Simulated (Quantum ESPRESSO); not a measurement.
## MoS2: 7 runs along one coordinate

System: MoS2 (3 atoms in the cell).
Method: Kohn-Sham DFT of a periodic cell, r2SCAN, SG15 PBE 1.2, no spin polarisation (Quantum ESPRESSO 7.5).

The 7 runs differ only in the geometry, by an even scaling of the cell at fixed fractional positions. The structure derives from an entry of the Crystallography Open Database.

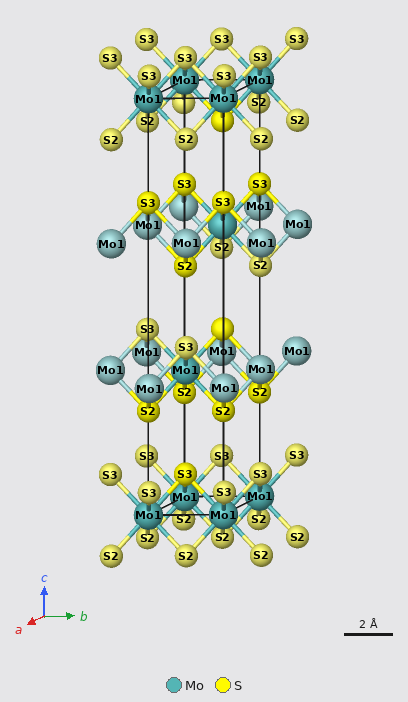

Figure 1. The structure of run 4 (ball-and-stick view of the cell 3 times as large as that of the calculation, set on its symmetry axes, seen at an oblique angle; neighbours outside the cell are drawn fainter; atoms are numbered from 1 in the order of the input). An atom can appear more than once, as a periodic image.

## Input of run 4
```
&CONTROL
  calculation = 'scf'
  prefix = 'pwscf'
  outdir = './tmp'
  pseudo_dir = './pseudo'
  tstress = .true.
  disk_io = 'nowf'
/
&SYSTEM
  ibrav = 0
  nat = 3
  ntyp = 2
  ecutwfc = 70
  nbnd = 20
  input_dft = 'r2scan'
  occupations = 'smearing'
  smearing = 'fd'
  degauss = 0.00367493
  nosym = .true.
  nr1 = 72
  nr2 = 72
  nr3 = 72
/
&ELECTRONS
  conv_thr = 1d-08
  electron_maxstep = 120
  mixing_beta = 0.5
/
ATOMIC_SPECIES
Mo    95.9500 Mo_ONCV_PBE-1.2.upf
S     32.0600 S_ONCV_PBE-1.2.upf
CELL_PARAMETERS angstrom
   1.5855000000    0.9153888518    6.1149966667
  -1.5855000000    0.9153888518    6.1149966667
   0.0000000000   -1.8307777036    6.1149966667
ATOMIC_POSITIONS crystal
Mo     0.0000000000    0.0000000000    0.0000000000
S      0.2500000000    0.2500000000    0.2500000000
S      0.7500000000    0.7500000000    0.7500000000
K_POINTS automatic
4 4 4 0 0 0
```

Command:
```bash
OMP_NUM_THREADS=1 mpirun -n 2 pw.x -nk 2 -in pw.in > pw.out
```

Lattice vectors (Å) and fractional positions of run 4:
```
   1.585500    0.915389    6.114997
  -1.585500    0.915389    6.114997
   0.000000   -1.830778    6.114997
Mo  0.000000  0.000000  0.000000
S   0.250000  0.250000  0.250000
S   0.750000  0.750000  0.750000
```

Run 6 differs from it as follows:
```diff
-   1.5855000000    0.9153888518    6.1149966667
-  -1.5855000000    0.9153888518    6.1149966667
-   0.0000000000   -1.8307777036    6.1149966667
+   1.6063642348    0.9274348234    6.1954663772
+  -1.6063642348    0.9274348234    6.1954663772
+   0.0000000000   -1.8548696467    6.1954663772
```

## Results, with one run withheld

```tsv
run	volume per atom (Å³)	free energy per atom, from the lowest run given (meV)	pressure (GPa)
1	16.685	112.04	19.83
2	17.040	72.90	15.42
3	17.395	43.07	11.44
4	17.750	21.62	7.84
5	18.105	7.78	4.59
6	18.460	?	?
7	18.815	0.00	−1.03
```

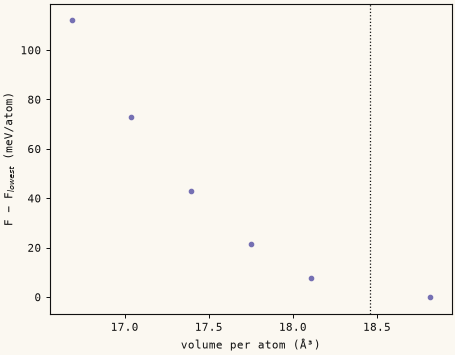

Figure 2. Free energy per atom of the runs given; the dotted line marks run 6.

What should run 6 give?

A cubic polynomial in V^(−2/3) (the Birch–Murnaghan form), fitted to the 6 runs given, misses them by at most 0.01 meV per atom. With x = V^(−2/3) − 0.14775 Å⁻², it reads F = 29.251 + 10379 x + 9.1303e+05 x² + 7.9276e+05 x³ (meV per atom). At run 6 it gives 0.79 meV per atom, and the run itself gives 0.77. The slope of the fit gives a pressure −dF/dV of 1.71 GPa there, and the run prints 1.64 GPa. The two needn't agree exactly: the fit is approximate, and the printed stress carries an error of its own. The fit has its minimum at 18.684 Å³ per atom, where V d²F/dV² gives 138 GPa. Cell shape and fractional positions are held, so this is the stiffness under even scaling; the relaxed bulk modulus wasn't computed and can be far lower in a crystal of layers, chains or molecules like this one.

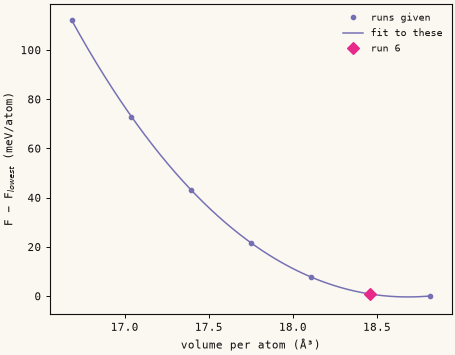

Figure 3. The fit and the withheld run.

## Some lines of the output (run 6)
```
[...]
     total energy              =    -177.99203578 Ry
     total energy              =    -178.21527063 Ry
     total energy              =    -178.21906935 Ry
     total energy              =    -178.21925444 Ry
     total energy              =    -178.21928328 Ry
     total energy              =    -178.21928763 Ry
     total energy              =    -178.21928878 Ry
     total energy              =    -178.21928888 Ry
     total energy              =    -178.21928889 Ry
     the Fermi energy is    10.5466 ev
!    total energy              =    -178.21928890 Ry
     The total energy is F=E-TS. E is the sum of the following terms:
     Computing stress (Cartesian axis) and pressure
          total   stress  (Ry/bohr**3)                   (kbar)     P=       16.40
```

Notes: Further notes kept with the run: potentials made for another functional. Points of doubt noted for this run: coarse mesh; potentials made for another functional. The k-point mesh may be coarse for a cell of this size, so the results may not be converged.

Run times: 7 timed runs behind this (r2SCAN single point; inputs of 3 atoms) took 88 s to 1.7 min of wall time each (median 94 s), on 2 MPI ranks of AMD EPYC 9R45 (Zen 5). The hosts were shared with other jobs, which can slow a run.
